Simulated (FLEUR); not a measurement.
**TiSe2: 5 runs along one coordinate**

System: TiSe2 (P-3m1, 3 atoms in the cell).
Method: Kohn-Sham DFT of a periodic cell, MJW, all-electron, no spin polarisation (FLEUR MaX-R8.1 (later development tree)).

The 5 runs differ only in the geometry, by an even scaling of the cell at fixed fractional positions. The structure derives from an entry of the Crystallography Open Database.

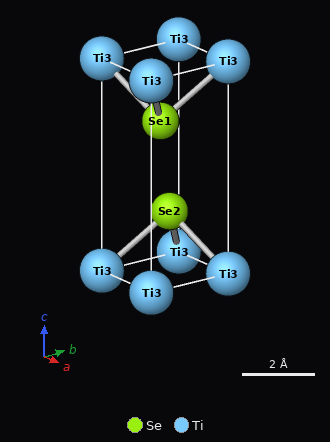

Figure 1. The structure of run 3 (ball-and-stick view of the cell of the calculation, seen slightly off an axis; atoms are numbered from 1 in the order of the input).

### Input of run 3
```
<?xml version="1.0" encoding="UTF-8" standalone="no"?>
<fleurInput fleurInputVersion="0.39">
   <comment>
      TiSe2                                                                                               
   </comment>
   <calculationSetup>
      <cutoffs Kmax="3.96" Gmax="12.3" GmaxXC="12.3" numbands="0"/>
      <scfLoop itmax="60" minDistance="0.00001" maxIterBroyd="15" imix="Anderson" alpha="0.05" precondParam="0.0" spinf="2.0" sdNocoIR="T"/>
      <coreElectrons ctail="T" frcor="F" kcrel="0" coretail_lmax="0"/>
      <xcFunctional name="mjw" relativisticCorrections="F"/>
      <magnetism jspins="1"/>
      <soc l_soc="F" theta="0.0" phi="0.0" spav="F"/>
      <expertModes spex="0" secvar="F"/>
      <geometryOptimization l_f="F" forcealpha="1.0" forcemix="BFGS" epsdisp="0.00001" epsforce="0.00001"/>
      <ldaU l_linMix="F" mixParam="0.05" spinf="1.0"/>
   </calculationSetup>
   <cell>
      <bzIntegration valenceElectrons="44.0" mode="hist" fermiSmearingEnergy="0.00183747">
         <kPointListSelection listName="default-1"/>
         <!-- k-points included here -->
         <xi:include xmlns:xi="http://www.w3.org/2001/XInclude" href="kpts.xml"> </xi:include>
      </bzIntegration>
      <!-- symmetry operations included here -->
      <xi:include xmlns:xi="http://www.w3.org/2001/XInclude" href="sym.xml"> </xi:include>
      <bulkLattice scale="1.0000000000">
         <bravaisMatrix>
            <row-1>    6.6820715765855994     0.0000000000000000     0.0000000000000000</row-1>
            <row-2>   -3.3410357882927997     5.7868437352635045     0.0000000000000000</row-2>
            <row-3>    0.0000000000000000     0.0000000000000000    11.3459156520983981</row-3>
         </bravaisMatrix>
      </bulkLattice>
   </cell>
   <atomSpecies>
      <species name="Selenium (Se)" element="Se" atomicNumber="34">
         <mtSphere radius="2.17" gridPoints="737" logIncrement="0.017"/>
         <atomicCutoffs lmax="9" lnonsphr="7"/>
         <electronConfig flipSpins="F">
            <coreConfig>(1s1/2) (2s1/2) (2p1/2) (2p3/2) (3s1/2) (3p1/2) (3p3/2)</coreConfig>
            <valenceConfig>(3d3/2) (3d5/2) (4s1/2) (4p1/2) (4p3/2)</valenceConfig>
            <stateOccupation state="(4p1/2)" spinUp="0.666667" spinDown="0.666667"/>
            <stateOccupation state="(4p3/2)" spinUp="1.333333" spinDown="1.333333"/>
         </electronConfig>
         <energyParameters s="4" p="4" d="4" f="4"/>
         <lo type="SCLO" l="2" n="3" eDeriv="0"/>
         <lo type="SCLO" l="0" n="4" eDeriv="2"/>
         <lo type="SCLO" l="1" n="4" eDeriv="2"/>
         <lo type="SCLO" l="3" n="4" eDeriv="2"/>
      </species>
      <species name="Titanium (Ti)" element="Ti" atomicNumber="22">
         <mtSphere radius="2.17" gridPoints="737" logIncrement="0.016"/>
         <atomicCutoffs lmax="9" lnonsphr="7"/>
         <electronConfig flipSpins="F">
            <coreConfig>(1s1/2) (2s1/2) (2p1/2) (2p3/2)</coreConfig>
            <valenceConfig>(3s1/2) (3p1/2) (3p3/2) (4s1/2) (3d3/2) (3d5/2)</valenceConfig>
            <stateOccupation state="(3d3/2)" spinUp="0.400000" spinDown="0.400000"/>
            <stateOccupation state="(3d5/2)" spinUp="0.600000" spinDown="0.600000"/>
         </electronConfig>
         <energyParameters s="4" p="4" d="3" f="4"/>
         <lo type="SCLO" l="0" n="3" eDeriv="0"/>
         <lo type="SCLO" l="1" n="3" eDeriv="0"/>
         <lo type="SCLO" l="1" n="3" eDeriv="1"/>
         <lo type="SCLO" l="2" n="3" eDeriv="2"/>
         <lo type="SCLO" l="3" n="4" eDeriv="2"/>
      </species>
   </atomSpecies>
   <atomGroups>
      <atomGroup species="Selenium (Se)">
         <relPos label="                   1">-1.000/3.000 1.000/3.000 -.2552000000</relPos>
         <relPos label="                   2">1.000/3.000 -1.000/3.000 .2552000000</relPos>
         <force calculate="T" relaxXYZ="TTT"/>
      </atomGroup>
      <atomGroup species="Titanium (Ti)">
         <relPos label="                   3">.0000000000 .0000000000 .0000000000</relPos>
         <force calculate="T" relaxXYZ="TTT"/>
      </atomGroup>
   </atomGroups>
   <output dos="F" band="F" slice="F">
      <checks vchk="F" cdinf="F"/>
      <bandDOS minEnergy="-.5*Htr" maxEnergy="0.5*Htr" sigma="0.015" storeEVData="T"/>
      <vacuumDOS vacdos="F" integ="F" star="F" nstars="0" locx1="0.0" locy1="0.0" locx2="0.0" locy2="0.0" nstm="0" tworkf="0.0"/>
      <unfoldingBand unfoldBand="F" supercellX="1" supercellY="1" supercellZ="1"/>
      <plotting iplot="0" polar="F">
         <plot TwoD="T" vec1="  1.0  0.0  0.0" vec2="  0.0  1.0  0.0" vec3="  0.0  0.0  1.0" zero="  0.0  0.0  0.0" file="plot"/>
      </plotting>
      <chargeDensitySlicing numkpt="0" minEigenval="0.0" maxEigenval="0.0" nnne="0" pallst="F"/>
      <specialOutput eonly="F"/>
      <moessbauerParams electricFieldGradient="T" isomerShift="T" coreHyperfine="T" valenceHyperfine="T"/>
      <magneticCircularDichroism mcd="F" energyLo="-10.0" energyUp="0.0"/>
   </output>
  <!-- We include the file relax.xml here to enable relaxations (see documentation) -->
  <xi:include xmlns:xi="http://www.w3.org/2001/XInclude" href="relax.xml"> <xi:fallback/> </xi:include>
</fleurInput>
```

Command:
```bash
inpgen -f crystal.txt -profile fastHighL; fleur_MPI
```

Run 4 has the same physical settings and fractional positions; its lattice vectors (Å) are:
```
   3.582532    0.000000    0.000000
  -1.791266    3.102563    0.000000
   0.000000    0.000000    6.083009
```

### Results, with one run withheld

```tsv
run	volume per atom (Å³)	free energy per atom, from the lowest run given (meV)
1	20.371	0.00
2	20.804	0.74
3	21.671	17.20
4	22.538	?
5	22.971	71.31
```

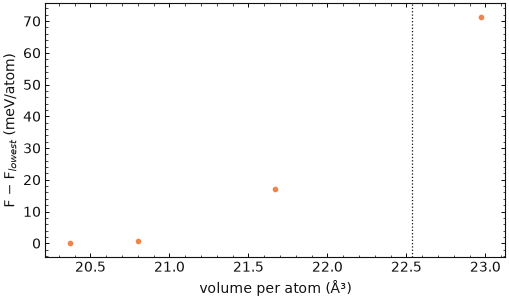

Figure 2. Free energy per atom of the runs given; the dotted line marks run 4.

What should run 4 give?

A quadratic polynomial in V^(−2/3) (the Birch–Murnaghan form), fitted to the 4 runs given, misses them by at most 0.08 meV per atom. With x = V^(−2/3) − 0.12967 Å⁻², it reads F = 10.496 − 5754.9 x + 7.6361e+05 x² (meV per atom). At run 4 it gives 49.85 meV per atom, and the run itself gives 49.81. The fit has its minimum at 20.515 Å³ per atom, where V d²F/dV² gives 94.4 GPa. Cell shape and fractional positions are held, so this is the stiffness under even scaling; the relaxed bulk modulus wasn't computed and can be far lower in a crystal of layers, chains or molecules like this one.

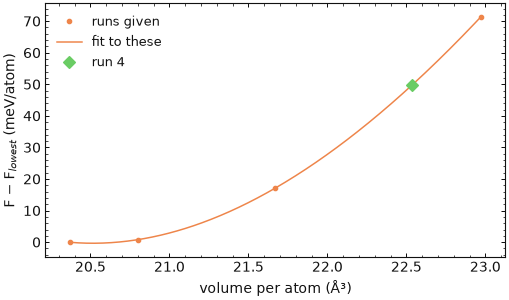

Figure 3. The fit and the withheld run.

### Output (run 4)
```
Welcome to FLEUR        (www.flapw.de)
      MaX-Release 8.1          (www.max-centre.eu)

 ========== k-point set info ==========
 Selected k-point list: default-1
 k-point list type: mesh
 9 x 9 x 5
 Number of k points: 50

 ------------Calculation Setup---------------------------
 Number of MPI-tasks      :            1
 Number of PE/node        :            1
 Number of OMP-threads    :            1
 Most efficient MPI parallelization for:
           1           2           5          10          25          50
 Additional eigenvalue parallelization possible
 Number of basis functions:          606
 Approximate size of matrices (H+S) per k-point:         0.005 GB
 --------------------------------------------------------

 Iteration:     1   Distance:       8.08561111 me/bohr^3

 Iteration:     2   Distance:       6.97587312 me/bohr^3

 Iteration:     3   Distance:       4.18789762 me/bohr^3

 Iteration:     4   Distance:       3.74060260 me/bohr^3

 Iteration:     5   Distance:       2.16232541 me/bohr^3

 Iteration:     6   Distance:       0.68036642 me/bohr^3

 Iteration:     7   Distance:       0.50226600 me/bohr^3

 Iteration:     8   Distance:       0.09231869 me/bohr^3

 Iteration:     9   Distance:       0.07591079 me/bohr^3

 Iteration:    10   Distance:       0.01988145 me/bohr^3

 Iteration:    11   Distance:       0.00931164 me/bohr^3

 Iteration:    12   Distance:       0.00365639 me/bohr^3

 Iteration:    13   Distance:       0.00039747 me/bohr^3

 Iteration:    14   Distance:       0.00029699 me/bohr^3

 Iteration:    15   Distance:       0.00008749 me/bohr^3

 Iteration:    16   Distance:       0.00005984 me/bohr^3

 Iteration:    17   Distance:       0.00003255 me/bohr^3

 Iteration:    18   Distance:       0.00001329 me/bohr^3

 Iteration:    19   Distance:       0.00000315 me/bohr^3

 ********************************************************************
 Run finished successfully
 Stop message:
   all done
 ********************************************************************
```

Cost: 5 timed runs behind this (MJW equation of state; inputs of 3 atoms) took 77 to 95 s of wall time each (median 85 s), on one thread of Arm Neoverse V1. The hosts were shared with other jobs, which can slow a run.
